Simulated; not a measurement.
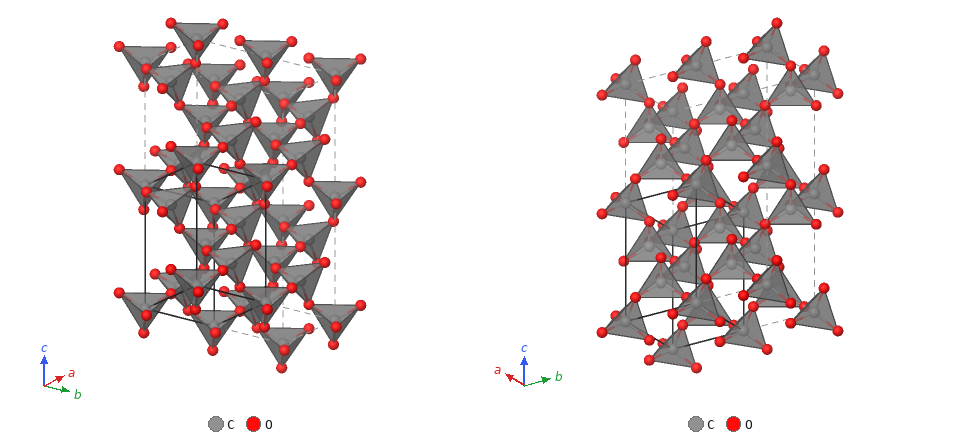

Polyhedra are drawn about C (bonds: C–O below 1.6 Å); other atoms are plain spheres. Two views of the same piece.

The compound is CO2 (space group I-42d, No. 122), taken as coordinates from a relaxation with the program, DFT, r2SCAN, plane waves, PAW.

Sharing among the drawn polyhedra:

```json
{"site": "C", "polyhedron": "CO4 tetrahedron", "corner-sharing neighbours": "4", "edge-sharing": "0", "face-sharing": "0", "bond (Å)": "1.39"}
```

They form a three-dimensional framework of corner-sharing tetrahedra.
